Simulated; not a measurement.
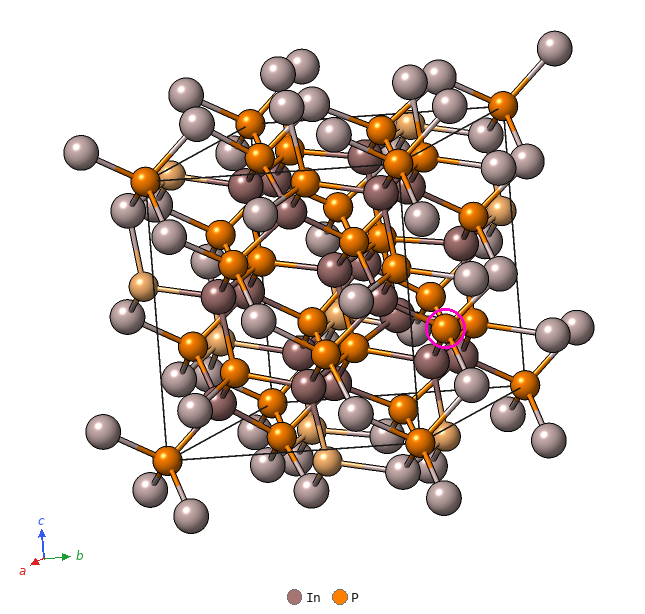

We look at a ball-and-stick model of the crystal slightly off an axis. Lines trace the edges of the simulation cell. Outside the box, the atoms bonded to those within are drawn, in fainter colours.

Size of the cell: a = 10.04 Å, b = 10.04 Å, c = 10.04 Å, α = 77.89°, β = 77.89°, γ = 77.89°.

The composition is In19P18.

What kind of network do the bonds form?

The bonds build a three-dimensional framework.

Name the atom inside the ring and give its neighbours.

It is a phosphorus atom, bonded to four In in a tetrahedral arrangement at about 2.5 Å.

It goes back to a structure listed in the Materials Project, repeated into a supercell with a point defect put in. The atoms were relaxed in a fixed cell with the program, DFT PBE, scalar-relativistic, plane waves, PAW.

Cost: the PBE relaxation behind this (37 atoms in its input) needed 6.9 min of wall time on 4 threads of Arm Neoverse V1, with a peak memory of 3.5 GiB. The host was shared, so the time is rough. The program was a development build.
